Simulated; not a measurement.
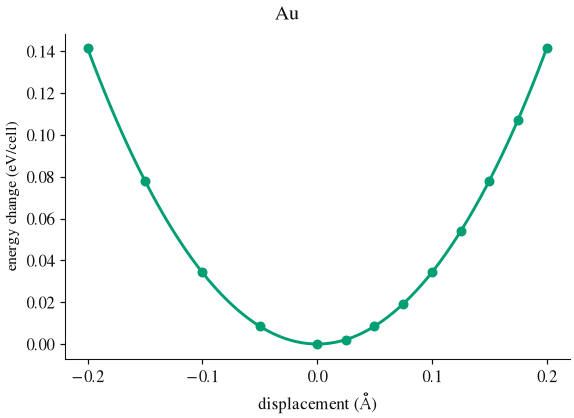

The picture above shows the energy change against displacement for Au, space group Fm-3m (No. 225).

Structure:
```xyz
8
Lattice="-4.0910 -4.0910 0.0000 -4.0910 0.0000 -4.0910 0.0000 -4.0910 -4.0910" Properties=species:S:1:pos:R:3 pbc="T T T"
Au   -4.0910   -4.0910   -4.0910
Au   -2.0455   -2.0455   -4.0910
Au   -2.0455   -4.0910   -2.0455
Au    0.0000   -2.0455   -2.0455
Au   -4.0910   -2.0455   -2.0455
Au   -2.0455    0.0000   -2.0455
Au   -2.0455   -2.0455    0.0000
Au    0.0000    0.0000    0.0000
```

Calculation: one atom of a crystal moved along a line, all else fixed, by plane-wave density functional theory with PAW datasets, free energies less that of the undisturbed cell, pressure positive in compression; scalar-relativistic. Level: PBEsol, no spin polarisation.

- wave cutoff: 420 eV
- k mesh: 10×10×10
- occupations: Gaussian
- smearing width: 0.15 eV
- k shift: (0, 0, 0) (mesh steps)
- start: as given
- moved atom: 1
- direction: (0.7071, 0.7071, 0) (Cartesian unit vector)

The points at displacement −0.15, −0.05, 0.1 and 0.2 follow from computed ones by symmetry.

From this curve and the settings, what does the calculation give for the force along the direction (sum over moved atoms) and pressure at the same points?

The force along the direction (sum over moved atoms) falls from 1.47 eV/Å at displacement −0.200 Å to −1.47 eV/Å at 0.200 Å, and changes sign near 0.000 Å. The pressure goes from −0.096 GPa at displacement −0.200 Å to −0.096 GPa at 0.200 Å, not monotonically, with a low of −0.961 GPa at 0.000 Å.

| displacement (Å) | force along the direction (sum over moved atoms) (eV/Å) | pressure (GPa) |
| --- | --- | --- |
| −0.200 | 1.47 | −0.096 |
| −0.150 | 1.07 | −0.478 |
| −0.100 | 0.69 | −0.747 |
| −0.050 | 0.34 | −0.908 |
| 0.000 | 0.00 | −0.961 |
| 0.025 | −0.17 | −0.948 |
| 0.050 | −0.34 | −0.908 |
| 0.075 | −0.51 | −0.841 |
| 0.100 | −0.69 | −0.747 |
| 0.125 | −0.88 | −0.627 |
| 0.150 | −1.07 | −0.478 |
| 0.175 | −1.26 | −0.301 |
| 0.200 | −1.47 | −0.096 |

Limits of the calculation: reference crystal is not relaxed.

Timing: 9 of the runs behind this (PBEsol single point; inputs of 8 atoms) took 13 to 78 s of wall time each (median 75 s), on 2 threads of Arm Neoverse V2. Launch command: `dft run input.yaml --threads 2 --pin off --max-ram 5120MiB --backend cpu --events-out ev --progress --plain --runs-dir out`. The hosts were shared, so the times are rough. The program was a development build.
